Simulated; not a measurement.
```cif
data_structure
_symmetry_space_group_name_H-M 'P 1'
_symmetry_Int_Tables_number 1
_cell_length_a 3.1206
_cell_length_b 3.1206
_cell_length_c 3.1206
_cell_angle_alpha 90.000
_cell_angle_beta 90.000
_cell_angle_gamma 90.000
_cell_volume 30.39
loop_
_atom_site_label
_atom_site_type_symbol
_atom_site_fract_x
_atom_site_fract_y
_atom_site_fract_z
_atom_site_occupancy
Pt1 Pt 0.00000 0.00000 0.00000 1
Pt2 Pt 0.50000 0.50000 0.50000 1
```

Space group Im-3m; a cell that goes back to a database of computed crystals (as listed there, or changed since), not necessarily the ambient phase.

All numbers below come from Kohn-Sham DFT of a periodic cell, PBEsol, built-in PAW.

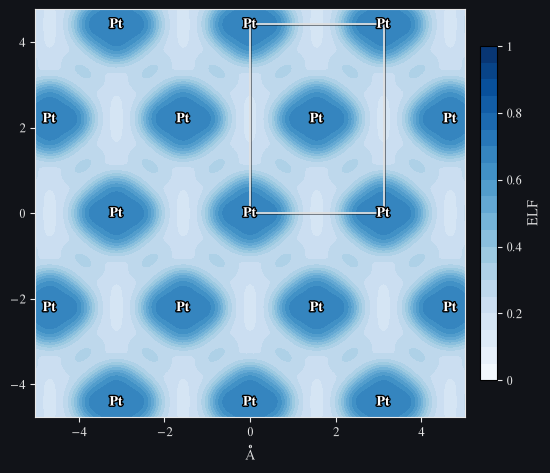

Pt. Electron localisation function on the (011) plane of the conventional cell.

Core electrons are frozen (PAW), and the valence fields are smoothed inside the atomic spheres.

Q: Describe what can be read from this map.

A: The section cuts through Pt sites. Pt–Pt (2.70 Å): the ELF is about 0.30 at the midpoint; no shared electron pair shows on this line. The features right at Pt lie inside the PAW spheres, where the map follows smoothed inner orbitals and isn't to be read closely.

Q: Metal or insulator at this level of theory?

A: It is gapless in this calculation (a metal or semimetal).

Run time: the PBEsol cell relaxation behind this took 3 s (wall time) on 2 threads of Intel Xeon Platinum 8488C (Sapphire Rapids), with a peak memory of 0.35 GiB. Command: `dft run input.yaml --threads 2 --pin off --max-ram 5632MiB --backend cpu --events-out ev --progress --plain --runs-dir out`. The host was shared, and the program was a development build.
